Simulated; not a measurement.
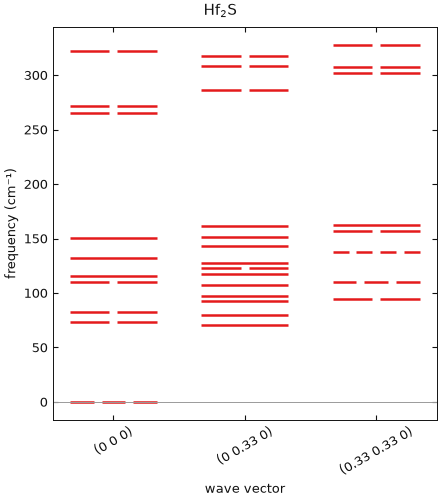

The plot gives the computed phonon frequencies at several wave vectors (in fractions of the reciprocal vectors of the given cell) for Hf₂S, space group P6_3/mmc (No. 194). Imaginary frequencies are drawn as negative.

The given structure:
```xyz
6
Lattice="3.3402 0.0000 0.0000 -1.6701 2.8927 0.0000 0.0000 0.0000 11.7091" Properties=species:S:1:pos:R:3 pbc="T T T"
Hf    1.6701    0.9642   10.5232
Hf    0.0000    1.9284    4.6686
Hf    1.6701    0.9642    7.0405
Hf    0.0000    1.9284    1.1860
S     0.0000    0.0000    8.7819
S     0.0000    0.0000    2.9273
```

Calculation: harmonic phonon frequencies at the irreducible points of a q mesh with atoms at rest in the given cell, q in fractions of the reciprocal cell vectors, no long-range term at q = 0, imaginary frequencies are negative, the first points where there are many; plane waves with PAW datasets. Level: PBEsol, no spin polarisation.

- wave cutoff: 420 eV
- k mesh: 12×12×4
- occupations: Fermi–Dirac
- smearing width: 0.15 eV
- pressure: 0 GPa
- phonon method: linear response
- q mesh: 3×3×1

Is the structure dynamically stable by these modes?

Answer. No frequency is imaginary, so the structure is stable to these displacements at the wave vectors computed.

What is the highest frequency?

Answer. The highest mode among the wave vectors computed lies at 327.5 cm⁻¹, at (0.33 0.33 0).

Caveats: metal sensitive to the k mesh.

Timing: the PBEsol phonon run behind this took 7.2 min on 4 threads of Intel Xeon 6975P-C (Granite Rapids), with a peak memory of 6.1 GiB. Command: `dft run input.yaml --threads 4 --pin off --max-ram 12288MiB --backend cpu --events-out ev --progress --plain --runs-dir out`. The host was shared, so the time is rough. The program was a development build.
